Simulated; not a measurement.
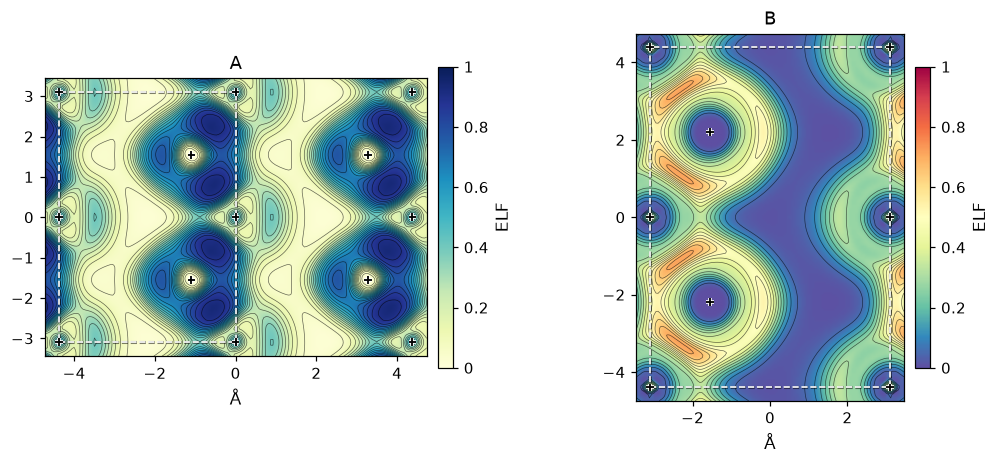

The electron localisation function of 2 systems, each on a plane through atoms (crosses mark nuclei in the plane).

All numbers below come from an electronic-structure code, DFT PBE, scalar-relativistic, plane waves, PAW.

System 1: SiC, the (110) plane of the conventional cell. Space group F-43m; a cell that goes back to a database of computed crystals (as listed there, or changed since), not necessarily the ambient phase.

```cif
data_structure
_symmetry_space_group_name_H-M 'P 1'
_symmetry_Int_Tables_number 1
_cell_length_a 4.3797
_cell_length_b 4.3797
_cell_length_c 4.3797
_cell_angle_alpha 90.000
_cell_angle_beta 90.000
_cell_angle_gamma 90.000
_cell_volume 84.01
loop_
_atom_site_label
_atom_site_type_symbol
_atom_site_fract_x
_atom_site_fract_y
_atom_site_fract_z
_atom_site_occupancy
Si1 Si 0.25000 0.75000 0.25000 1
Si2 Si 0.75000 0.75000 0.75000 1
Si3 Si 0.75000 0.25000 0.25000 1
Si4 Si 0.25000 0.25000 0.75000 1
C1 C 0.50000 0.50000 0.00000 1
C2 C 0.00000 0.50000 0.50000 1
C3 C 0.00000 0.00000 0.00000 1
C4 C 0.50000 0.00000 0.50000 1
```

System 2: GaSb, the (101) plane of the conventional cell. Space group F-43m.

Question: Which map belongs to which system?

Answer: Panel A is system 1, SiC: the plane holds Si and C. Si–C (1.90 Å): the ELF peaks at about 0.95 between the atoms: localised, covalent bonding. Panel B is system 2, GaSb: the plane holds Ga and Sb. Ga–Sb (2.69 Å): the ELF peaks at about 0.70 between the atoms.

Cost: of two timed runs behind this (PBE cell relaxation; inputs of 2 atoms), the shorter took 3.3 s of wall time and the longer 9.5 s, on 2 to 4 threads of AMD EPYC 9R45 (Zen 5) or Arm Neoverse V1. Launch command of the longer: `dft run input.yaml --threads 2 --pin off --max-ram 5120MiB --backend cpu --events-out ev --progress --plain --runs-dir out`. The hosts were shared, so the times are rough. The program was a development build.
